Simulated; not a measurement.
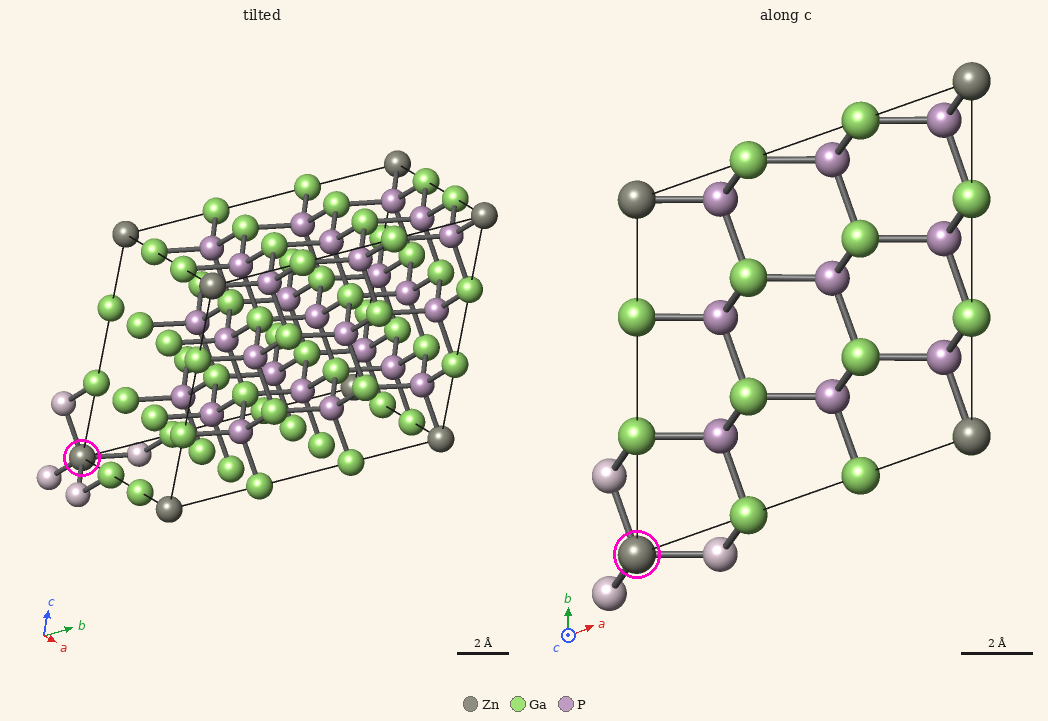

The figure gives a ball-and-stick picture of the atoms, viewed slightly off an axis and along the c axis. The simulation cell is drawn as a box. The neighbours of the ringed atom that lie outside the box are added in fainter colours.

The lattice constants are a = 11.68 Å, b = 11.68 Å, c = 11.68 Å, α = 60.00°, β = 60.00°, γ = 60.00°.

Connected in the drawing: Ga–P up to 2.98 Å, P–Zn up to 2.98 Å (cut-off distances).

The composition is ZnGa₂₆P₂₇.

> What lies around Ga?

Each Ga has four P in a tetrahedral arrangement at about 2.4 Å.

> One atom is circled. What is it, and what surrounds it?

It is the only zinc atom in the cell, bonded to four P in a tetrahedral arrangement at about 2.4 Å.

> Describe the connectivity.

The bonds build a three-dimensional framework.

The structure comes from a structure listed in the Materials Project, repeated into a supercell with a point defect put in. The atoms were relaxed in a fixed cell with the program, DFT PBE, scalar-relativistic, plane waves, PAW.

Run time: the PBE relaxation behind this (54 atoms in its input) took 12 min of wall time on 8 threads of Intel Xeon at 2.5 GHz (Skylake/Cascade Lake), with a peak memory of 13 GiB. The host was shared, so the time is rough. The program was a development build.
